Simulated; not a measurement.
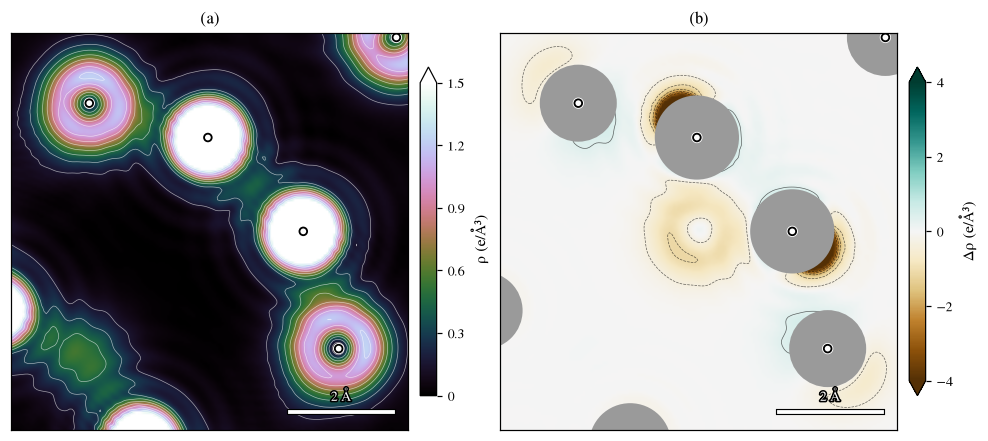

A point defect in Ga2S3, in a 40-site supercell (relaxed): (a) valence pseudo-density and (b) its difference from the perfect crystal, on a plane through the defect site (centre) and two of its neighbours; periodic copies of the defect may show near the edges. Circles mark nuclei; grey discs cover the cores in (b).

Host space group Cc; k mesh 2×2×1, Gaussian smearing of 0.05 eV; spin-polarised. Periodic copies of the defect are only 9.5 Å apart, so its states may overlap. The defect started at one place with small seeded moments; other sites and spin states weren't tried.

These are results of an electronic-structure code, DFT PBE, scalar-relativistic, plane waves, PAW, not measurements.

> Which defect is it: interstitial H, a sulfur vacancy or a gallium vacancy?

A sulfur vacancy: the site holds no atom, and the density that its bonds or shells gave is missing. Counted by group (filled d shells left out), the cell holds 6 valence electrons fewer than the perfect one, and no moment.

Cost: 3 timed runs behind this (inputs of 39 to 40 atoms) needed 7.5 s to 2.3 min of wall time each, on 4 threads of Arm Neoverse V2. Launch command: `dft run input.yaml --threads 4 --pin off --max-ram 10240MiB --backend cpu --events-out ev --progress --plain --runs-dir out`. The hosts were shared, and the program was a development build.
